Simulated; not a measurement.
```xyz
6
Lattice="3.2000 0.0000 0.0000 0.0000 3.2000 0.0000 0.0000 0.0000 7.8610" Properties=species:S:1:pos:R:3 pbc="T T T"
Mo    0.0000    0.0000    0.0000
Mo    1.6000    1.6000    3.9305
Si    0.0000    0.0000    5.2433
Si    1.6000    1.6000    1.3128
Si    0.0000    0.0000    2.6177
Si    1.6000    1.6000    6.5482
```

Space group I4/mmm; computed pressure about 2 GPa in this cell.

All numbers below come from an electronic-structure code, Kohn-Sham DFT of a periodic cell, PBE, built-in PAW.

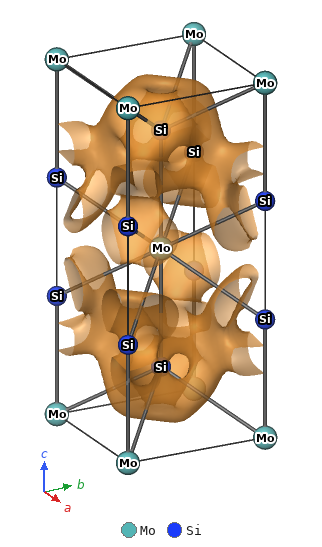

Si₂Mo. Isosurface of the electron localisation function at 0.55 (orange), seen at an oblique angle. Only the valence region is drawn (cores and ρ < 0.01 e/Å³ removed). Sticks mark near contacts.

In a PAW calculation such maps are meaningful between the atoms, not at the nuclei.

> Where are the electrons localised?

At this value the surface marks out sheets that run through the cell in two directions, counted in one cell of 6 atoms. Regions shared between cells count once.

Values along some short contacts:
Si–Mo (2.62 Å): the ELF peaks at about 0.70 in the valence shell of Si, 0.9 Å from its nucleus, and is about 0.40 at the midpoint.

Cost: the PBE single point behind this (3 atoms in its input) took 2.1 s of wall time on 2 threads of Intel Xeon 6975P-C (Granite Rapids), with a peak memory of 0.48 GiB. Command: `dft run input.yaml --threads 2 --pin off --max-ram 5632MiB --backend cpu --events-out ev --progress --plain --runs-dir out`. The host was shared with other jobs. The program was a development build.
